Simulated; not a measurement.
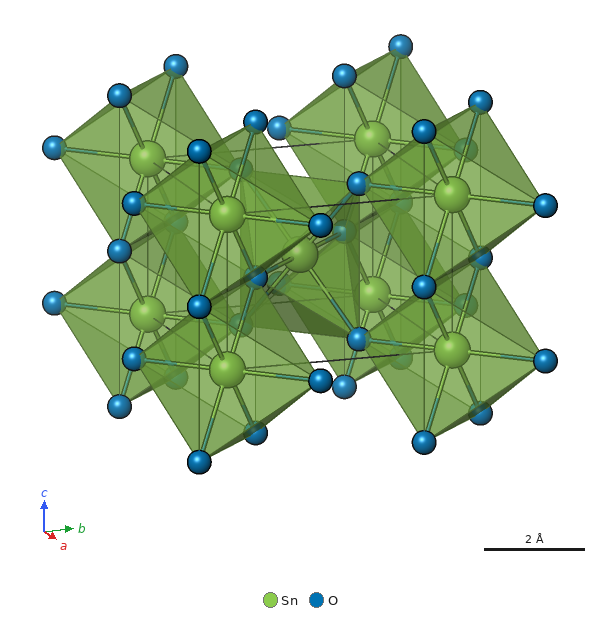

The input geometry (polyhedral view of the cell of the calculation, seen slightly off an axis; polyhedra are completed across the faces of the cell).

## SnO₂: geometry relaxation (part 1 of 2)

The run: geometry relaxation of SnO₂ (P4₂/mnm, 6 atoms in the cell). Method and program: DFT r2SCAN, scalar-relativistic, plane waves, PAW, no spin polarisation.

The structure derives from a Materials Project entry. It belongs to a series of runs on one base structure; here: volume × 1.03, shape and atoms relaxed.

## What the program printed
```
Engine: dft, x86_64-unknown-linux-gnu
Pseudopotentials: kind: paw
Pseudopotential: Sn, paw, valence charge 14, recommended cutoff 500 eV (meta_gga), Sn.paw
Pseudopotential: O, paw, valence charge 6, recommended cutoff 500 eV (meta_gga), O.paw
Functional definition: r2SCAN
  parameter k0 = 0.174
  parameter k1 = 0.065
  parameter a1 = 4.9479
  exchange = r2scan_x(k0 = k0, k1 = k1, a1 = a1)
  correlation = r2scan_c
Crystal: 6 atoms, lattice volume = 74.694 Å³
Basis set: ecut = 500 eV, 1915 PW (Γ), exchange–correlation on 144×144×96 points (64 copies of the dense FFT grid, shifted against one another)
Bands: 32, of which v1, the nominal top of the filled ones, is band 26 counted from 1 (25 counted from 0)
Symmetry: 8 space group operations
Space group: Pnnm (ITA 58), of the structure as read, at distance tolerance 4.2e-5 Å
k-points: 80 of 288
Non-local potential: Sn, projectors of the file, l = 0: 2, l = 1: 2, l = 2: 2, l = 3: 2
Non-local potential: O, projectors of the file, l = 0: 2, l = 1: 2, l = 2: 1
PAW form: soft (Blöchl's): semilocal exchange-correlation on the pseudo side does not see the compensation charge
PAW frozen core: Sn, regenerated for the run's functional (the file was generated under x = pbe(κ = 0.804, μ = 0.2195149727645171), c = pbe(β = 0.06672455060314922))
PAW frozen core: O, regenerated for the run's functional (the file was generated under x = pbe(κ = 0.804, μ = 0.2195149727645171), c = pbe(β = 0.06672455060314922))
PAW one-centre angular grid: Sn, 590 points (default); XC on 249 of its mesh's 2787 points in the sphere
PAW one-centre angular grid: O, 302 points (default); XC on 160 Gauss nodes
Initial density: superposition of atomic densities (neutral atoms: chi_scale 0, normalization atom), corrected by the library's trained network
Initial wavefunctions: pseudopotential atomic-orbital guess
Functional: x = r2scan, c = r2scan; τ floored in thin density (d = 2e-4 eV/Å³)
SCF iter   1: F=—  HF=-14352.292319 eV  |F-HF|=—  |Δ(HF+E_count)|=         —  Δρ=1.02e-2  dr2=5.84e-2  dr2_τ=2.47e-1  ethr=1.77e-3  ⟨swp⟩=6.3  Hψ=11235  notcnv=0  defer=1
preconditioner: auto → Resta (q_TF=auto, 2.568 Å⁻¹)  ε∞=3.3  [insulator: Δε(μ)=1.479 eV  Ē_g=20.526 eV  σ=0.020 eV  W_gap=1.00  n_scr=18 (ndim 8)  ℏωp=31.0 eV  f_vac=0.033  D(μ)=0.00/eV (n_scr^D=0)  ε∞_Penn≈3.3]
SCF iter   2: F=—  HF=-14352.387429 eV  |F-HF|=—  |Δ(HF+E_count)|=   9.51e-2  Δρ=6.07e-3  dr2=1.51e-2  dr2_τ=1.06e-3  ethr=1.12e-4  ⟨swp⟩=2.7  Hψ=4911  notcnv=0  defer=147
SCF iter   3: F=—  HF=-14352.386339 eV  |F-HF|=—  |Δ(HF+E_count)|=   1.09e-3  Δρ=9.62e-4  dr2=7.04e-4  dr2_τ=1.32e-4  ethr=2.91e-5  ⟨swp⟩=2.0  Hψ=2746  notcnv=0  defer=147
SCF iter   4: F=—  HF=-14352.386381 eV  |F-HF|=—  |Δ(HF+E_count)|=   4.22e-5  Δρ=3.27e-4  dr2=6.02e-5  dr2_τ=5.69e-6  ethr=1.35e-6  ⟨swp⟩=2.2  Hψ=3640  notcnv=0  defer=147
SCF iter   5: F=—  HF=-14352.386386 eV  |F-HF|=—  |Δ(HF+E_count)|=   5.52e-6  Δρ=1.07e-4  dr2=1.11e-5  dr2_τ=5.79e-7  ethr=1.16e-7  ⟨swp⟩=2.0  Hψ=3579  notcnv=0  defer=147
SCF iter   6: F=—  HF=-14352.386384 eV  |F-HF|=—  |Δ(HF+E_count)|=   2.03e-6  Δρ=5.38e-5  dr2=2.44e-6  dr2_τ=7.15e-8  ethr=2.14e-8  ⟨swp⟩=2.8  Hψ=4343  notcnv=0  defer=147
SCF iter   7: F=-14352.386384 eV  HF=-14352.386384 eV  |F-HF|=1.31e-8  |Δ(HF+E_count)|=   5.62e-7  Δρ=6.71e-6  dr2=3.48e-8  dr2_τ=1.85e-9  ethr=1.92e-10  ⟨swp⟩=13.0  Hψ=19923  notcnv=0
SCF 1 converged in 7 iterations: F = -14352.386384 eV  dr2 = 3.48e-8
  greatest PAW one-centre occupation: 0.995 electrons in one spin orbital (limit 2), on the Sn atom at site 1 (counted from 0), in its partial waves of l = 2
relax step   1: F+E_penalty+E_count = -14352.38638389 eV  Δ(F+E_penalty+E_count) = +0.000e0 eV  max|allowed force component| = 7.123e-2 eV/Å  Δτ_max = 0.0000 Å  P = -5.957 GPa  Ω = 74.694 Å³  fix = [volume]  reactions: volume -5.957 GPa  (7 SCF iters, dr2 threshold 1.00e-7 eV, accepted)
Basis set: ecut = 500 eV, 1931 PW (Γ), exchange–correlation on 144×144×96 points (64 copies of the dense FFT grid, shifted against one another)
Initial density: handed on by an earlier stage of this run
Initial wavefunctions: those handed on with the density
iter 1 solved again at ethr=1.44e-7 eV; its pass at ethr=3.10e-3 eV (dr2=7.50e-5 eV) is discarded
SCF iter   1: F=—  HF=-14352.388021 eV  |F-HF|=—  |Δ(HF+E_count)|=         —  Δρ=5.23e-4  dr2=1.01e-4  dr2_τ=4.90e-4  ethr=1.44e-7  ⟨swp⟩=3.0  Hψ=14308  notcnv=0
preconditioner: auto → Resta (q_TF=auto, 2.568 Å⁻¹)  ε∞=3.3  [insulator: Δε(μ)=1.441 eV  Ē_g=20.515 eV  σ=0.020 eV  W_gap=1.00  n_scr=18 (ndim 8)  ℏωp=31.0 eV  f_vac=0.034  D(μ)=0.00/eV (n_scr^D=0)  ε∞_Penn≈3.3]
SCF iter   2: F=—  HF=-14352.388253 eV  |F-HF|=—  |Δ(HF+E_count)|=   2.32e-4  Δρ=2.64e-4  dr2=2.82e-5  dr2_τ=2.40e-6  ethr=1.44e-7  ⟨swp⟩=2.4  Hψ=4694  notcnv=0
SCF iter   3: F=—  HF=-14352.388258 eV  |F-HF|=—  |Δ(HF+E_count)|=   4.82e-6  Δρ=8.22e-5  dr2=3.09e-6  dr2_τ=5.67e-7  ethr=5.43e-8  ⟨swp⟩=2.4  Hψ=4592  notcnv=0
SCF iter   4: F=-14352.388259 eV  HF=-14352.388259 eV  |F-HF|=1.98e-7  |Δ(HF+E_count)|=   1.09e-6  Δρ=2.77e-5  dr2=2.06e-7  dr2_τ=2.41e-8  ethr=1.15e-9  ⟨swp⟩=11.1  Hψ=20237  notcnv=0
SCF 2 converged in 4 iterations: F = -14352.388259 eV  dr2 = 2.06e-7
  greatest PAW one-centre occupation: 0.996 electrons in one spin orbital (limit 2), on the Sn atom at site 1 (counted from 0), in its partial waves of l = 2
relax step   2: F+E_penalty+E_count = -14352.38825890 eV  Δ(F+E_penalty+E_count) = -1.875e-3 eV  max|allowed force component| = 6.318e-2 eV/Å  Δτ_max = 0.0002 Å  P = -5.748 GPa  Ω = 74.694 Å³  fix = [volume]  reactions: volume -5.748 GPa  (4 SCF iters, dr2 threshold 6.00e-7 eV, accepted)
iter 1 solved again at ethr=6.47e-7 eV; its pass at ethr=3.10e-3 eV (dr2=3.36e-4 eV) is discarded
SCF iter   1: F=—  HF=-14352.388930 eV  |F-HF|=—  |Δ(HF+E_count)|=         —  Δρ=9.80e-4  dr2=3.70e-4  dr2_τ=5.66e-3  ethr=6.47e-7  ⟨swp⟩=2.2  Hψ=12873  notcnv=0
preconditioner: auto → Resta (q_TF=auto, 2.568 Å⁻¹)  ε∞=3.3  [insulator: Δε(μ)=1.464 eV  Ē_g=20.520 eV  σ=0.020 eV  W_gap=1.00  n_scr=18 (ndim 8)  ℏωp=31.0 eV  f_vac=0.035  D(μ)=0.00/eV (n_scr^D=0)  ε∞_Penn≈3.3]
SCF iter   2: F=—  HF=-14352.389075 eV  |F-HF|=—  |Δ(HF+E_count)|=   1.45e-4  Δρ=5.12e-4  dr2=1.17e-4  dr2_τ=9.45e-6  ethr=6.47e-7  ⟨swp⟩=2.0  Hψ=4314  notcnv=0
SCF iter   3: F=—  HF=-14352.389057 eV  |F-HF|=—  |Δ(HF+E_count)|=   1.81e-5  Δρ=1.31e-4  dr2=5.68e-6  dr2_τ=1.30e-6  ethr=2.25e-7  ⟨swp⟩=2.0  Hψ=3527  notcnv=0
SCF iter   4: F=—  HF=-14352.389059 eV  |F-HF|=—  |Δ(HF+E_count)|=   1.82e-6  Δρ=6.43e-5  dr2=1.27e-6  dr2_τ=1.25e-7  ethr=1.09e-8  ⟨swp⟩=2.4  Hψ=3726  notcnv=0
SCF iter   5: F=—  HF=-14352.389059 eV  |F-HF|=—  |Δ(HF+E_count)|=   6.82e-7  Δρ=2.15e-5  dr2=2.55e-7  dr2_τ=4.66e-8  ethr=2.44e-9  ⟨swp⟩=2.0  Hψ=3695  notcnv=0
SCF iter   6: F=-14352.389059 eV  HF=-14352.389059 eV  |F-HF|=7.24e-10  |Δ(HF+E_count)|=   5.74e-8  Δρ=7.10e-6  dr2=1.29e-8  dr2_τ=1.35e-9  ethr=4.80e-10  ⟨swp⟩=9.3  Hψ=16057  notcnv=0
SCF 3 converged in 6 iterations: F = -14352.389059 eV  dr2 = 1.29e-8
relax step   3: F+E_penalty+E_count = -14352.38905929 eV  Δ(F+E_penalty+E_count) = -8.004e-4 eV  max|allowed force component| = 1.917e-2 eV/Å  Δτ_max = 0.0055 Å  P = -5.506 GPa  Ω = 74.694 Å³  energy of the carried Pulay correction = +2.315e-17 eV  fix = [volume]  reactions: volume -5.506 GPa  (6 SCF iters, dr2 threshold 2.50e-7 eV, accepted)
iter 1 solved again at ethr=3.21e-8 eV; its pass at ethr=3.10e-3 eV (dr2=1.67e-5 eV) is discarded
SCF iter   1: F=—  HF=-14352.389125 eV  |F-HF|=—  |Δ(HF+E_count)|=         —  Δρ=2.24e-4  dr2=1.80e-5  dr2_τ=3.07e-4  ethr=3.21e-8  ⟨swp⟩=2.0  Hψ=11419  notcnv=0
preconditioner: auto → Resta (q_TF=auto, 2.568 Å⁻¹)  ε∞=3.3  [insulator: Δε(μ)=1.460 eV  Ē_g=20.519 eV  σ=0.020 eV  W_gap=1.00  n_scr=18 (ndim 8)  ℏωp=31.0 eV  f_vac=0.035  D(μ)=0.00/eV (n_scr^D=0)  ε∞_Penn≈3.3]
SCF iter   2: F=—  HF=-14352.389131 eV  |F-HF|=—  |Δ(HF+E_count)|=   6.18e-6  Δρ=1.20e-4  dr2=6.10e-6  dr2_τ=4.58e-7  ethr=3.21e-8  ⟨swp⟩=2.0  Hψ=3805  notcnv=0
SCF iter   3: F=—  HF=-14352.389130 eV  |F-HF|=—  |Δ(HF+E_count)|=   7.25e-7  Δρ=2.79e-5  dr2=2.42e-7  dr2_τ=5.36e-8  ethr=1.17e-8  ⟨swp⟩=2.0  Hψ=3609  notcnv=0
SCF iter   4: F=—  HF=-14352.389131 eV  |F-HF|=—  |Δ(HF+E_count)|=   9.44e-8  Δρ=1.52e-5  dr2=6.99e-8  dr2_τ=7.57e-9  ethr=4.65e-10  ⟨swp⟩=2.5  Hψ=4153  notcnv=0
SCF iter   5: F=—  HF=-14352.389131 eV  |F-HF|=—  |Δ(HF+E_count)|=   3.48e-8  Δρ=7.73e-6  dr2=2.36e-8  dr2_τ=3.65e-9  ethr=4.42e-11  ⟨swp⟩=8.7  Hψ=15450  notcnv=0
SCF iter   6: F=-14352.389131 eV  HF=-14352.389131 eV  |F-HF|=1.49e-10  |Δ(HF+E_count)|=   1.85e-9  Δρ=2.86e-6  dr2=2.31e-9  dr2_τ=2.38e-10  ethr=4.42e-11  ⟨swp⟩=7.8  Hψ=14636  notcnv=0
SCF 4 converged in 6 iterations: F = -14352.389131 eV  dr2 = 2.31e-9
relax step   4: F+E_penalty+E_count = -14352.38913062 eV  Δ(F+E_penalty+E_count) = -7.133e-5 eV  max|allowed force component| = 1.754e-4 eV/Å  Δτ_max = 0.0013 Å  P = -5.545 GPa  Ω = 74.694 Å³  energy of the carried Pulay correction = +2.315e-17 eV  fix = [volume]  reactions: volume -5.545 GPa  (6 SCF iters, dr2 threshold 2.30e-8 eV, accepted)
Initial wavefunctions: pseudopotential atomic-orbital guess (no wavefunctions were taken with the density)
iter 1 solved again at ethr=2.76e-8 eV; its pass at ethr=3.10e-3 eV (dr2=1.43e-5 eV) is discarded
SCF iter   1: F=—  HF=-14352.389100 eV  |F-HF|=—  |Δ(HF+E_count)|=         —  Δρ=5.86e-5  dr2=5.99e-8  dr2_τ=7.63e-8  ethr=2.76e-8  ⟨swp⟩=3.5  Hψ=19007  notcnv=0
preconditioner: auto → Resta (q_TF=auto, 2.568 Å⁻¹)  ε∞=3.3  [insulator: Δε(μ)=1.460 eV  Ē_g=20.520 eV  σ=0.020 eV  W_gap=1.00  n_scr=18 (ndim 8)  ℏωp=31.0 eV  f_vac=0.035  D(μ)=0.00/eV (n_scr^D=0)  ε∞_Penn≈3.3]
SCF iter   2: F=—  HF=-14352.389113 eV  |F-HF|=—  |Δ(HF+E_count)|=   1.30e-5  Δρ=2.96e-5  dr2=1.54e-8  dr2_τ=3.08e-7  ethr=1.15e-10  ⟨swp⟩=2.5  Hψ=4300  notcnv=0
SCF iter   3: F=—  HF=-14352.389116 eV  |F-HF|=—  |Δ(HF+E_count)|=   2.25e-6  Δρ=1.38e-6  dr2=9.30e-10  dr2_τ=2.62e-10  ethr=2.95e-11  ⟨swp⟩=2.0  Hψ=4046  notcnv=0
SCF iter   4: F=-14352.389116 eV  HF=-14352.389116 eV  |F-HF|=3.64e-12  |Δ(HF+E_count)|=  3.38e-10  Δρ=3.31e-7  dr2=4.23e-11  dr2_τ=1.11e-11  ethr=1.00e-12  ⟨swp⟩=7.2  Hψ=13238  notcnv=0
SCF 5 converged in 4 iterations: F = -14352.389116 eV  dr2 = 4.23e-11
relax step   5: F+E_penalty+E_count = -14352.38911572 eV  Δ(F+E_penalty+E_count) = +1.490e-5 eV  max|allowed force component| = 1.826e-4 eV/Å  Δτ_max = 0.0000 Å  P = -5.545 GPa  Ω = 74.694 Å³  fix = [volume]  reactions: volume -5.545 GPa  stress off target by 5.84e-3 GPa on what of the cell is left free  SCF on the basis re-selected at this cell (its energy is not comparable with the rows above)  (4 SCF iters)
```

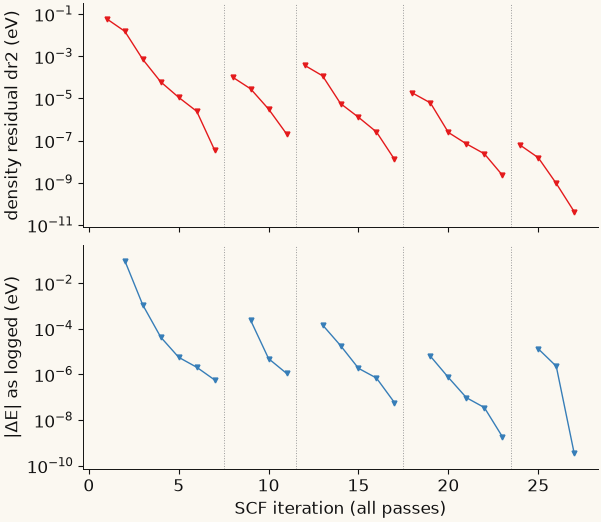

Convergence of the self-consistent field: density residual dr2 and size of the energy change against the SCF iteration. The dotted lines part the SCF passes of the relaxation: geometry steps, rejected trials and re-solves on a re-selected basis. The 5 passes take 4 to 7 iterations each, 27 in all.

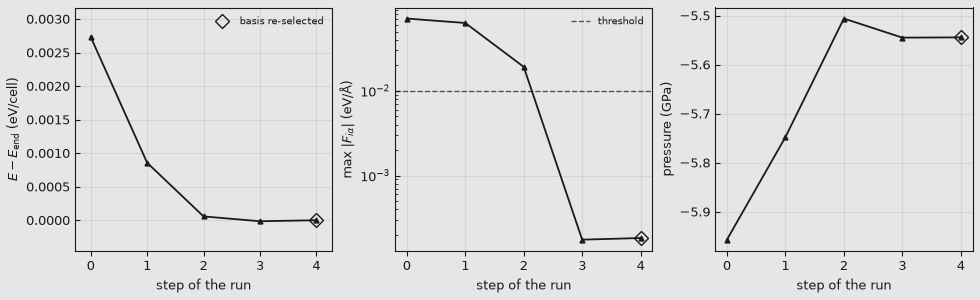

Progress of the relaxation, step by step (the first geometry is step 0 here and step 1 in the log). The energy falls by 2.7 meV per cell of the calculation in 3 geometry steps. The largest force component goes from 0.071 to 0.00018 eV/Å. The pressure goes from −5.96 to −5.54 GPa. The largest moves relative to the cell, 0.004 Å, are those of O3, O4, O5 and O6. Sn stays in place. Distances before and after: Sn1–O4 2.080 → 2.089 Å, Sn1–O3 2.086 → 2.080 Å. The space group stays P4_2/mnm (No. 136). A last SCF at the same geometry on a re-selected plane-wave basis shifts the energy by +0.0 meV per cell of the calculation. (Atoms are counted from 1 in the order of the input.)

Cost: the r2SCAN fixed-volume relaxation behind this (6 atoms in its input) took 68 s (wall time) on one thread of Intel Xeon 6975P-C (Granite Rapids), with a peak memory of 0.64 GiB. Launch command: `dft run input.yaml --threads 1 --pin off --max-ram 2560MiB --backend cpu --events-out ev --progress --plain --runs-dir out`. The host was shared with other jobs. The program was a development build.
